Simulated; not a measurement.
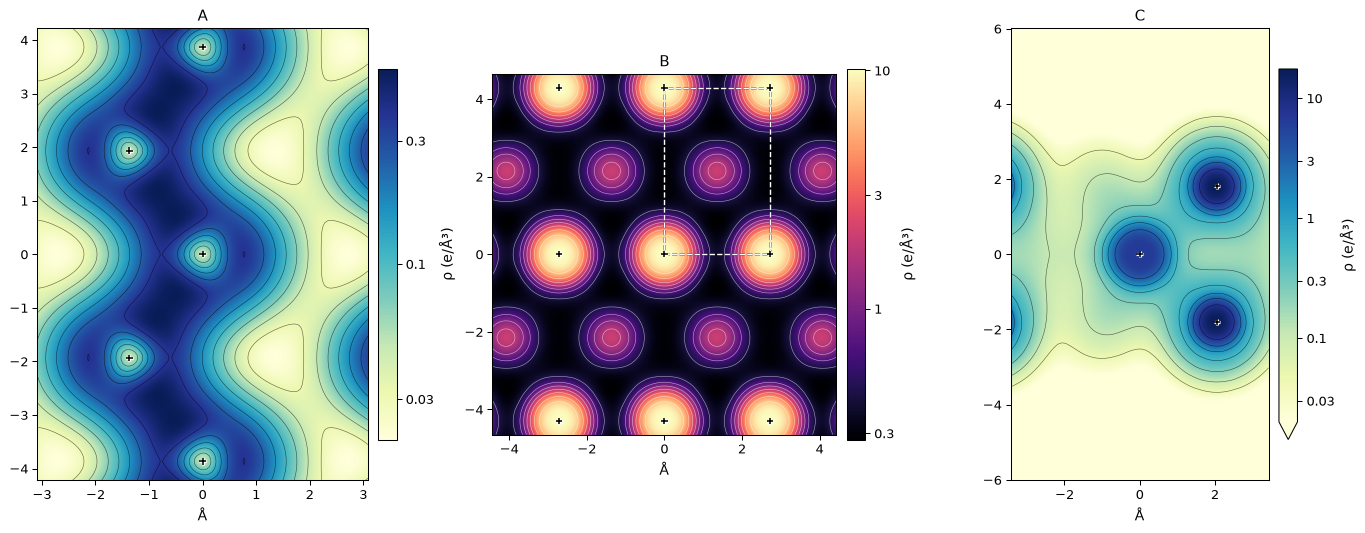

The valence charge density (pseudo) of 3 systems, each on a plane through atoms (crosses mark nuclei in the plane).

Method: DFT PBE, scalar-relativistic, plane waves, PAW.

System 1: Si, the (101) plane of the conventional cell. Space group Fd-3m.

```
Si
1.0
     5.46976    0.00000    0.00000
     0.00000    5.46976    0.00000
     0.00000    0.00000    5.46976
Si
8
Cartesian
  0.0000 0.0000 0.0000
  2.7349 2.7349 0.0000
  2.7349 0.0000 2.7349
  0.0000 2.7349 2.7349
  1.3674 1.3674 1.3674
  4.1023 4.1023 1.3674
  4.1023 1.3674 4.1023
  1.3674 4.1023 4.1023
```

System 2: Te2Mo (slab), the (110) plane of the calculation cell, a cut from vacuum to vacuum. Computed without spin polarisation.

System 3: Ru, the (100) plane of the conventional cell. Space group P6₃/mmc; computed without spin polarisation.

```xyz
2
Lattice="2.7200 0.0000 0.0000 -1.3600 2.3556 0.0000 0.0000 0.0000 4.2968" Properties=species:S:1:pos:R:3 pbc="T T T"
Ru    0.0000    1.5704    1.0742
Ru    1.3600    0.7852    3.2226
```

Q: Which map belongs to which system?

A: Panel A is system 1, Si: the plane holds Si. Si–Si (2.37 Å): ρ is about 0.56 e/Å³ halfway. Panel B is system 3, Ru: the plane holds Ru. Ru–Ru (2.72 Å): ρ at the midpoint is about 0.38 e/Å³. Panel C is system 2, Te2Mo: the plane holds Mo and Te. Te–Mo (2.74 Å): ρ at the midpoint is about 0.44 e/Å³.

Wall times: PBE single point (2 atoms), 8.2 s; PBE cell relaxation (2 runs, 2 to 3 atoms), 4.9 to 36 s each. They ran on 4 threads of various Intel Xeon processors. Launch command of the longest: `dft run input.yaml --threads 4 --pin off --max-ram 11264MiB --backend cpu --events-out ev --progress --plain --runs-dir out`. This isn't a like-for-like benchmark. The hosts were shared, so the times are rough. The program was a development build.
